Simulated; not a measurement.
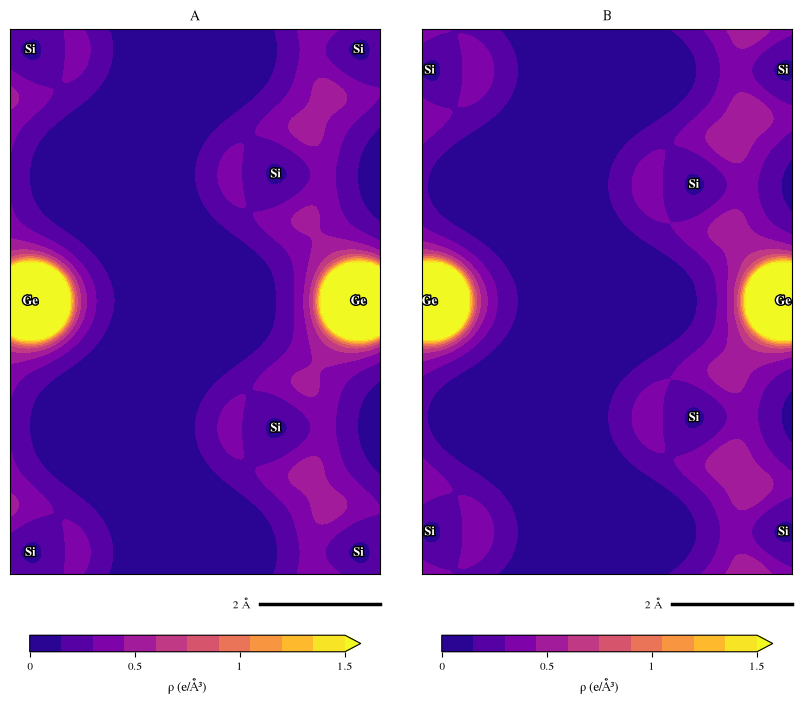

Si₇Ge. The valence charge density (pseudo) of two cells that differ in size and shape, on the (110) plane of each (indices in the axes of the calculation cell), at one length scale and on one colour scale; one has 21.4 and the other 23.6 Å³ an atom.

Space group P-42m; a point of a scan over the structure, not its minimum; a structure from a database of computed crystals, not necessarily the ambient phase; PAW files of the earlier set (soft_1).

The calculation used an electronic-structure code, DFT PBEsol, scalar-relativistic, plane waves, PAW.

Core electrons are frozen (PAW), and the valence fields are smoothed inside the atomic spheres.

Q: Which panel shows the smaller cell, and what does the compression change?

A: Panel B is the smaller cell, by 9 % in volume. From the larger cell to the smaller, Si–Ge goes from 2.51 to 2.43 Å, and the density at its midpoint from 0.46 to 0.51 e/Å³; Si–Si goes from 2.48 to 2.40 Å, and the density at its midpoint from 0.48 to 0.53 e/Å³; the pressure goes from −10 to −4.3 GPa.

Time and hardware: of two timed runs behind this (PBEsol single point; inputs of 8 atoms), the shorter took 53 s of wall time and the longer 56 s, on 2 threads of Arm Neoverse N1. The hosts were shared, and the program was a development build.
